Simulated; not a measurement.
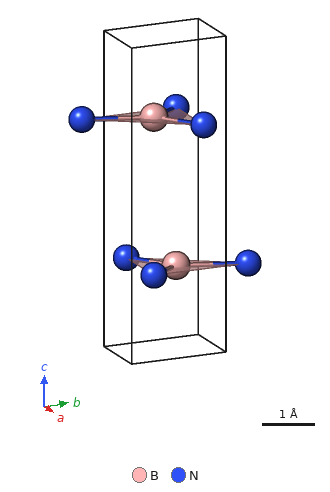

Figure 1. The input geometry (polyhedral view of the cell of the calculation, seen slightly off an axis; polyhedra are completed across the faces of the cell). An atom can appear more than once, as a periodic image.

# Run report: BN, geometry relaxation

The run: geometry relaxation of BN (P6₃/mmc, 4 atoms in the cell). Method and program: DFT, PBE, dispersion d3bj, plane waves, PAW.

The structure derives from an entry of the Crystallography Open Database. The run did not end well.

### Input
```yaml
crystal:
  lattice:
    - [2.4742646219, 0.0, 0.0]
    - [-1.237132311, 2.1427760183, 0.0]
    - [0.0, 0.0, 6.176337181]
  atoms:
    - { symbol: B, position: [0.3333333333, 0.6666666667, 0.25] }
    - { symbol: B, position: [0.6666666667, 0.3333333333, 0.75] }
    - { symbol: "N", position: [0.3333333333, 0.6666666667, 0.75] }
    - { symbol: "N", position: [0.6666666667, 0.3333333333, 0.25] }
  symmetry: { detect: false }
basis:
  ecutwfc: 420
kpoints:
  mp_grid: { grid: [12, 12, 4] }
hamiltonian:
  xc: pbe
  dispersion: d3bj
scf:
  occupations: { method: gaussian, width: 0.02 }
output:
  forces: true
  eigenvalues: true
  stress: true
relax:
  adjacent_minimum: "off"
  f_tol: 0.01
  max_steps: 30
  cell: { stress_tol: 0.1, fix: [volume] }
```

Run on 1 thread of Arm Neoverse V1, 24 GiB of memory available, shared host.

Launch command:
```bash
dft run input.yaml --threads 1 --pin off --max-ram 2560MiB --backend cpu --events-out ev --progress --plain --runs-dir out
```

### The program's output
```
the start keeps a symmetry that the run doesn't impose, so 4 atoms are moved at random by 1.00e-2 Å, to let the relaxation leave a saddle point. relax.escape_saddle: false keeps them in place
Engine: dft, aarch64-unknown-linux-gnu
Pseudopotentials: kind: paw
Pseudopotential: B, paw, valence charge 3, recommended cutoff 420 eV (normal), B.paw
Pseudopotential: N, paw, valence charge 5, recommended cutoff 420 eV (normal), N.paw
Functional definition: PBE
  parameter kappa = 0.804
  parameter beta = 0.06672455060314922
  exchange = pbe_x(kappa = kappa, mu = beta*pi^2/3)
  correlation = pbe_c(beta = beta)
Crystal: 4 atoms, lattice volume = 32.746 Å³
Basis set: ecut = 420 eV, 603 PW (Γ), exchange–correlation on 36×36×90 points (8 copies of the dense FFT grid, shifted against one another)
Bands: 12, of which v1, the nominal top of the filled ones, is band 8 counted from 1 (7 counted from 0)
Symmetry: 1 space group operations
k-points: 292 of 576 (time reversal used)
Non-local potential: B, projectors of the file, l = 0: 2, l = 1: 2, l = 2: 1
Non-local potential: N, projectors of the file, l = 0: 2, l = 1: 2, l = 2: 1
PAW form: soft (Blöchl's): semilocal exchange-correlation on the pseudo side does not see the compensation charge
PAW one-centre angular grid: B, 110 points (default); XC on 64 Gauss nodes
PAW one-centre angular grid: N, 110 points (default); XC on 64 Gauss nodes
Initial density: superposition of atomic densities (neutral atoms: chi_scale 0, normalization atom), corrected by the library's trained network
Initial wavefunctions: pseudopotential atomic-orbital guess
Functional: x = pbe(κ = 0.804, μ = 0.2195149727645171), c = pbe(β = 0.06672455060314922)
SCF iter   1: F=—  HF=-1085.303559 eV  |F-HF|=—  |Δ(HF+E_count)|=         —  Δρ=1.95e-3  dr2=3.63e-4  ethr=1.77e-3  ⟨swp⟩=6.2  Hψ=21661  notcnv=0
preconditioner: auto → none  [insulator: Δε(μ)=4.161 eV  Ē_g=16.288 eV  σ=0.020 eV  W_gap=1.00  n_scr=4 (ndim 8)  ℏωp=26.0 eV  f_vac=0.006  D(μ)=0.00/eV (n_scr^D=0)  ε∞_Penn≈3.5]
SCF iter   2: F=—  HF=-1085.304709 eV  |F-HF|=—  |Δ(HF+E_count)|=   1.15e-3  Δρ=9.48e-4  dr2=6.92e-5  ethr=2.27e-6  ⟨swp⟩=2.1  Hψ=9124  notcnv=0
SCF iter   3: F=—  HF=-1085.305122 eV  |F-HF|=—  |Δ(HF+E_count)|=   4.14e-4  Δρ=9.21e-5  dr2=1.31e-6  ethr=4.32e-7  ⟨swp⟩=2.0  Hψ=6775  notcnv=0
SCF iter   4: F=—  HF=-1085.305127 eV  |F-HF|=—  |Δ(HF+E_count)|=   5.09e-6  Δρ=2.46e-5  dr2=6.15e-7  ethr=8.16e-9  ⟨swp⟩=2.0  Hψ=5683  notcnv=0
iter 5 did not close the SCF: its close was put off for the readings that it lacked (scf_convergence_deferred on its scf_iter line)
SCF iter   5: F=-1085.305127 eV  HF=-1085.305127 eV  |F-HF|=5.41e-8  |Δ(HF+E_count)|=   3.94e-8  Δρ=1.05e-5  dr2=2.73e-8  ethr=3.84e-9  ⟨swp⟩=2.1  Hψ=4839  notcnv=0
SCF iter   6: F=-1085.305127 eV  HF=-1085.305127 eV  |F-HF|=2.43e-9  |Δ(HF+E_count)|=   6.69e-8  Δρ=2.24e-6  dr2=8.92e-10  ethr=1.71e-10  ⟨swp⟩=2.2  Hψ=12282  notcnv=0
SCF 1 converged in 6 iterations: F = -1085.305127 eV  dr2 = 8.92e-10
  greatest PAW one-centre occupation: 0.802 electrons in one spin orbital (limit 2), on the N atom at site 3 (counted from 0), in its partial waves of l = 0
relax step   1: F+E_penalty+E_count = -1085.30512747 eV  Δ(F+E_penalty+E_count) = +0.000e0 eV  max|allowed force component| = 7.253e-1 eV/Å  Δτ_max = 0.0000 Å  P = +11.526 GPa  Ω = 32.746 Å³  fix = [volume]  reactions: volume +11.526 GPa  (6 SCF iters, dr2 threshold 1.00e-7 eV, accepted)
Basis set: ecut = 420 eV, 591 PW (Γ), exchange–correlation on 36×36×90 points (8 copies of the dense FFT grid, shifted against one another)
Initial density: handed on by an earlier stage of this run
Initial wavefunctions: those handed on with the density
iter 1 solved again at ethr=2.35e-5 eV; its pass at ethr=3.10e-3 eV (dr2=3.76e-3 eV) is discarded
SCF iter   1: F=—  HF=-1085.332483 eV  |F-HF|=—  |Δ(HF+E_count)|=         —  Δρ=4.05e-3  dr2=3.34e-3  ethr=2.35e-5  ⟨swp⟩=1.9  Hψ=30011  notcnv=0
preconditioner: auto → none  [insulator: Δε(μ)=4.079 eV  Ē_g=16.137 eV  σ=0.020 eV  W_gap=1.00  n_scr=4 (ndim 8)  ℏωp=26.0 eV  f_vac=0.002  D(μ)=0.00/eV (n_scr^D=0)  ε∞_Penn≈3.6]
SCF iter   2: F=—  HF=-1085.331528 eV  |F-HF|=—  |Δ(HF+E_count)|=   9.56e-4  Δρ=1.53e-3  dr2=3.60e-4  ethr=2.08e-5  ⟨swp⟩=2.8  Hψ=6732  notcnv=0
SCF iter   3: F=—  HF=-1085.331507 eV  |F-HF|=—  |Δ(HF+E_count)|=   2.06e-5  Δρ=4.01e-4  dr2=8.21e-5  ethr=2.25e-6  ⟨swp⟩=2.6  Hψ=5604  notcnv=0
SCF iter   4: F=—  HF=-1085.331492 eV  |F-HF|=—  |Δ(HF+E_count)|=   1.55e-5  Δρ=1.53e-4  dr2=5.01e-6  ethr=5.13e-7  ⟨swp⟩=2.1  Hψ=4802  notcnv=0
iter 5 did not close the SCF: its close was put off for the readings that it lacked (scf_convergence_deferred on its scf_iter line)
SCF iter   5: F=-1085.331493 eV  HF=-1085.331493 eV  |F-HF|=1.86e-7  |Δ(HF+E_count)|=   1.12e-6  Δρ=3.76e-5  dr2=1.92e-7  ethr=3.13e-8  ⟨swp⟩=2.8  Hψ=5200  notcnv=0
SCF iter   6: F=-1085.331493 eV  HF=-1085.331493 eV  |F-HF|=3.17e-9  |Δ(HF+E_count)|=   2.13e-7  Δρ=3.63e-6  dr2=1.79e-9  ethr=1.20e-9  ⟨swp⟩=2.6  Hψ=14256  notcnv=0
SCF 2 converged in 6 iterations: F = -1085.331493 eV  dr2 = 1.79e-9
  greatest PAW one-centre occupation: 0.800 electrons in one spin orbital (limit 2), on the N atom at site 3 (counted from 0), in its partial waves of l = 0
relax step   2: F+E_penalty+E_count = -1085.33149293 eV  Δ(F+E_penalty+E_count) = -2.637e-2 eV  max|allowed force component| = 4.386e-1 eV/Å  Δτ_max = 0.0084 Å  P = +6.549 GPa  Ω = 32.746 Å³  fix = [volume]  reactions: volume +6.549 GPa  (6 SCF iters, dr2 threshold 4.00e-7 eV, accepted)
iter 1 solved again at ethr=1.60e-4 eV; its pass at ethr=3.10e-3 eV (dr2=2.55e-2 eV) is discarded
SCF iter   1: F=—  HF=-1085.340822 eV  |F-HF|=—  |Δ(HF+E_count)|=         —  Δρ=8.64e-3  dr2=2.54e-2  ethr=1.60e-4  ⟨swp⟩=1.1  Hψ=29243  notcnv=0
preconditioner: auto → none  [insulator: Δε(μ)=4.076 eV  Ē_g=16.084 eV  σ=0.020 eV  W_gap=1.00  n_scr=4 (ndim 8)  ℏωp=26.0 eV  f_vac=0.003  D(μ)=0.00/eV (n_scr^D=0)  ε∞_Penn≈3.6]
SCF iter   2: F=—  HF=-1085.335369 eV  |F-HF|=—  |Δ(HF+E_count)|=   5.45e-3  Δρ=2.88e-3  dr2=5.25e-3  ethr=1.59e-4  ⟨swp⟩=2.4  Hψ=6482  notcnv=0
SCF iter   3: F=—  HF=-1085.334252 eV  |F-HF|=—  |Δ(HF+E_count)|=   1.12e-3  Δρ=2.03e-3  dr2=5.95e-4  ethr=3.28e-5  ⟨swp⟩=2.4  Hψ=6046  notcnv=0
SCF iter   4: F=—  HF=-1085.334282 eV  |F-HF|=—  |Δ(HF+E_count)|=   2.95e-5  Δρ=3.63e-4  dr2=1.63e-5  ethr=3.72e-6  ⟨swp⟩=2.0  Hψ=4728  notcnv=0
SCF iter   5: F=—  HF=-1085.334253 eV  |F-HF|=—  |Δ(HF+E_count)|=   2.84e-5  Δρ=4.08e-5  dr2=2.23e-7  ethr=1.02e-7  ⟨swp⟩=2.5  Hψ=5852  notcnv=0
SCF iter   6: F=-1085.334253 eV  HF=-1085.334253 eV  |F-HF|=6.09e-9  |Δ(HF+E_count)|=   1.77e-7  Δρ=6.16e-6  dr2=6.31e-9  ethr=1.39e-9  ⟨swp⟩=2.6  Hψ=14872  notcnv=0
SCF 3 converged in 6 iterations: F = -1085.334253 eV  dr2 = 6.31e-9
  greatest PAW one-centre occupation: 0.798 electrons in one spin orbital (limit 2), on the N atom at site 3 (counted from 0), in its partial waves of l = 0
relax step   3: F+E_penalty+E_count = -1085.33425326 eV  Δ(F+E_penalty+E_count) = -2.760e-3 eV  max|allowed force component| = 1.291e-1 eV/Å  Δτ_max = 0.0288 Å  P = +4.013 GPa  Ω = 32.746 Å³  energy of the carried Pulay correction = +4.335e-17 eV  fix = [volume]  reactions: volume +4.013 GPa  (6 SCF iters, dr2 threshold 4.00e-7 eV, accepted)
iter 1 solved again at ethr=1.14e-4 eV; its pass at ethr=3.10e-3 eV (dr2=1.82e-2 eV) is discarded
SCF iter   1: F=—  HF=-1085.341244 eV  |F-HF|=—  |Δ(HF+E_count)|=         —  Δρ=7.19e-3  dr2=1.84e-2  ethr=1.14e-4  ⟨swp⟩=1.0  Hψ=28222  notcnv=0
preconditioner: auto → none  [insulator: Δε(μ)=4.116 eV  Ē_g=16.103 eV  σ=0.020 eV  W_gap=1.00  n_scr=4 (ndim 8)  ℏωp=26.0 eV  f_vac=0.002  D(μ)=0.00/eV (n_scr^D=0)  ε∞_Penn≈3.6]
SCF iter   2: F=—  HF=-1085.337375 eV  |F-HF|=—  |Δ(HF+E_count)|=   3.87e-3  Δρ=2.37e-3  dr2=3.85e-3  ethr=1.14e-4  ⟨swp⟩=2.4  Hψ=6409  notcnv=0
SCF iter   3: F=—  HF=-1085.336552 eV  |F-HF|=—  |Δ(HF+E_count)|=   8.23e-4  Δρ=1.72e-3  dr2=4.29e-4  ethr=2.41e-5  ⟨swp⟩=2.3  Hψ=5967  notcnv=0
```

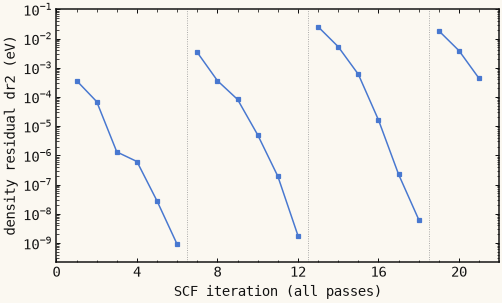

Figure 2. Convergence of the self-consistent field: density residual dr2 against the SCF iteration. Dotted lines part the SCF passes that the log prints in full.

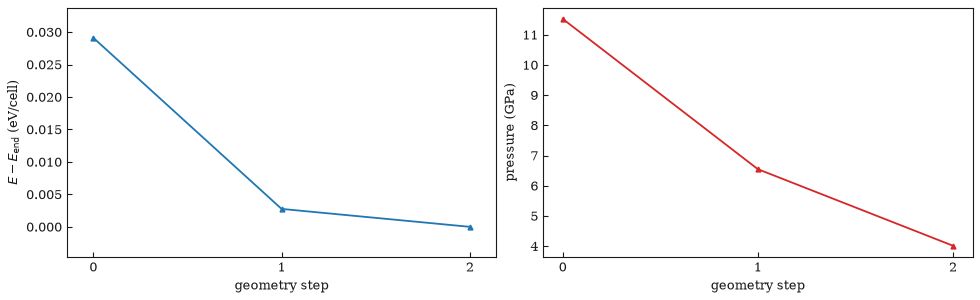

Figure 3. Progress of the relaxation, step by step (the first geometry is step 0 here and step 1 in the log).

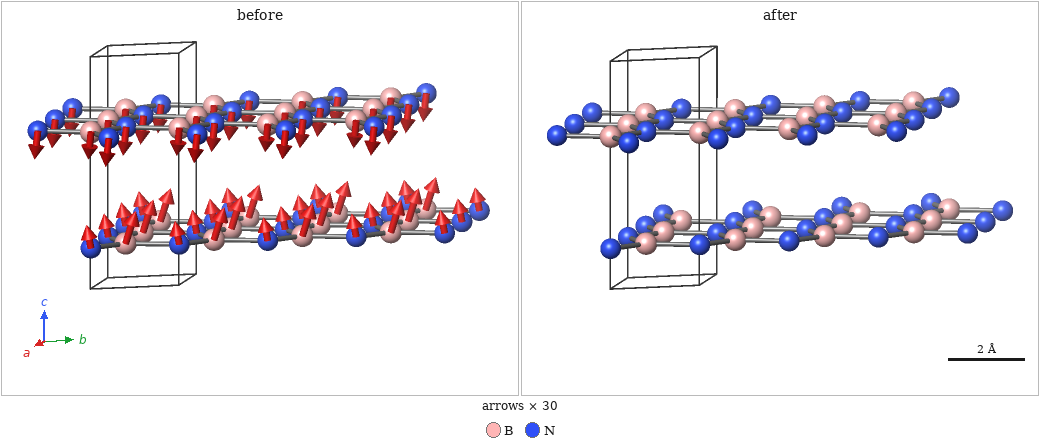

Figure 4. Before (left) and after (right) the relaxation, at one scale (ball-and-stick view of the cell of the calculation, repeated 3 × 4 × 1, with bonded neighbours outside it, seen slightly off an axis). The red arrows give the displacements (without the part carried along by the change of the cell), magnified 30 times. The run was cut off at its time limit before the relaxation converged, so the last structure is only a point on the way. The atom that moves furthest relative to the cell is B1 (0.031 Å). By element the largest moves are B 0.031 Å, N 0.026 Å. The drawn cell changes at constant volume: a 2.474 → 2.499 Å (+1.0 %), b 2.474 → 2.498 Å (+1.0 %), c 6.176 → 6.059 Å (−1.9 %). Among the contacts that change: B1–N4 1.420 → 1.441 Å, B2–N3 1.429 → 1.442 Å. The space group (tolerance 0.01 Å) goes from P1 (No. 1) to C2/m (No. 12). Over 2 geometry steps the energy falls by 29.1 meV per cell of the calculation. The largest force component goes from 0.73 to 0.13 eV/Å. Pressure: 11.53 GPa at the start and 4.01 GPa at the end. (Atoms are counted from 1 in the order of the input.)

```
Step cancelled. What follows is not a result of the run: it is the report of the last solve that finished, which converged after 6 SCF iterations.
Free energy (F): -1085.334253 eV
Harris-Foulkes:  -1085.334253 eV  (|F-HF|=6.09e-9)
Internal energy: -1085.334253 eV  (E = F + TS)
E sigma→0 (E₀):  -1085.334253 eV
Fermi energy:    7.937336 eV
--- Per-component energies (eV) ---
  E_band       = -21.242122
  E_kinetic    = 368.312996
  E_local      = -608.495910  (includes V_loc(G=0)·N_el)
  E_nonlocal   = 115.892583
  E_hartree    = 189.184571
  E_xc         = -184.908766
  E_vxc        = -229.486065  (∫ρ·V_xc dr)
  E_paw        = -413.768432  (= ΣΔE_a)
  E_vpaw       = -45.835334  (= ΣTr[D̂ρ^β])
  E_aug_tail   = 0.000195  (compensation charges beyond the density's cutoff)
  E_ewald      = -550.918438
  E_disp       = -0.633053  (pairwise vdW)
  E_smearing   = -0.000000  (= −TS)
  E_closure    = 0.000000  (closes the sum)
  Σ components = -1085.334253   (vs F -1085.334253, Δ=0.00e0)
--- Forces (eV/Å), atoms counted from 1 ---
  atom   1  B      0.00216162     0.12909594    -0.01590263
  atom   2  B     -0.04853625    -0.00244643     0.01254199
  atom   3  N      0.05008921     0.00155991     0.07029178
  atom   4  N     -0.00371493    -0.12820845    -0.06693159
  max |Σ_I F_I| component: 9.69e-7 eV/Å
--- Stress (GPa, compression-positive) ---
        3.271916       0.061718       0.001485
        0.061718       3.137790      -0.011596
        0.001484      -0.011597       3.719775
  P = ⅓ Tr σ = 3.3765 GPa (33.765 kbar)
--- Band table (eV; the first three rows and the last of 292) ---
  k-point 0: bands = ["-12.1719", "-11.5980", "-0.9078", "2.3264", "4.4457", "4.4871", "4.5443", "4.5861", "11.7736", "17.2106", "17.3454", "17.3933"]
  k-point 1: bands = ["-12.0969", "-11.6895", "-0.5238", "1.7181", "4.4572", "4.4970", "4.5334", "4.5734", "12.6734", "16.4494", "17.3791", "17.4268"]
  k-point 2: bands = ["-11.9340", "-11.8689", "0.3929", "0.6006", "4.4756", "4.5014", "4.5283", "4.5543", "14.4938", "14.7792", "17.4426", "17.4776"]
  k-point 291: bands = ["-8.7888", "-8.7697", "-3.1189", "-3.1030", "1.6787", "1.7042", "4.8015", "4.9384", "10.4772", "10.6117", "15.8477", "15.9004"]
End of that report.
Error: SIGTERM received: cancelled by the caller after 3 completed SCF iterations
```

### Trajectory as extended XYZ (Å, eV, eV/Å), 3 frames, from step=1 to step=3
```
4
Lattice="2.4743 0.0000 0.0000 -1.2371 2.1428 0.0000 0.0000 0.0000 6.1763" Properties=species:S:1:pos:R:3:forces:R:3 step=1 energy=-1085.30513 pressure_GPa=11.53
B     0.0009    1.4188    1.5420    0.0155   0.7253   0.1202
B     1.2390    0.7231    4.6365   -0.2825  -0.0288  -0.0204
N    -0.0043    1.4368    4.6358    0.2834   0.0281   0.0209
N     1.2384    0.7208    1.5515   -0.0164  -0.7246  -0.1207
4
Lattice="2.4898 -0.0000 -0.0000 -1.2449 2.1563 0.0000 -0.0000 0.0000 6.0992" Properties=species:S:1:pos:R:3:forces:R:3 step=2 energy=-1085.33149 pressure_GPa=6.55
B    -0.0032    1.4338    1.5268    0.0088   0.4386  -0.0125
B     1.2497    0.7245    4.5790   -0.1676  -0.0160   0.0126
N     0.0010    1.4430    4.5800    0.1667   0.0161  -0.0189
N     1.2419    0.7253    1.5257   -0.0079  -0.4386   0.0188
4
Lattice="2.4986 0.0001 0.0001 -1.2492 2.1630 0.0007 0.0002 0.0021 6.0588" Properties=species:S:1:pos:R:3:forces:R:3 step=3 energy=-1085.33425 pressure_GPa=4.01
B     0.0031    1.4424    1.5427    0.0022   0.1291  -0.0159
B     1.2469    0.7283    4.5235   -0.0485  -0.0024   0.0125
N    -0.0036    1.4491    4.5226    0.0501   0.0016   0.0703
N     1.2524    0.7246    1.5433   -0.0037  -0.1282  -0.0669
```

### Outcome

| quantity | value |
| --- | --- |
| outcome | stopped at the time limit |
| space group (tolerance 0.01 Å) | P6₃/mmc (194) → C2/m (12) |
| final cell | a = 2.499 Å, b = 2.498 Å, c = 6.059 Å, α = 89.97°, β = 90.00°, γ = 120.00° |
| wall time | 49 s |
| peak memory | 0.41 GiB |

### What went wrong

Settings noted for this run: crystal.symmetry set to {"detect": false}. The run was cut off by its time limit, so the output is incomplete.
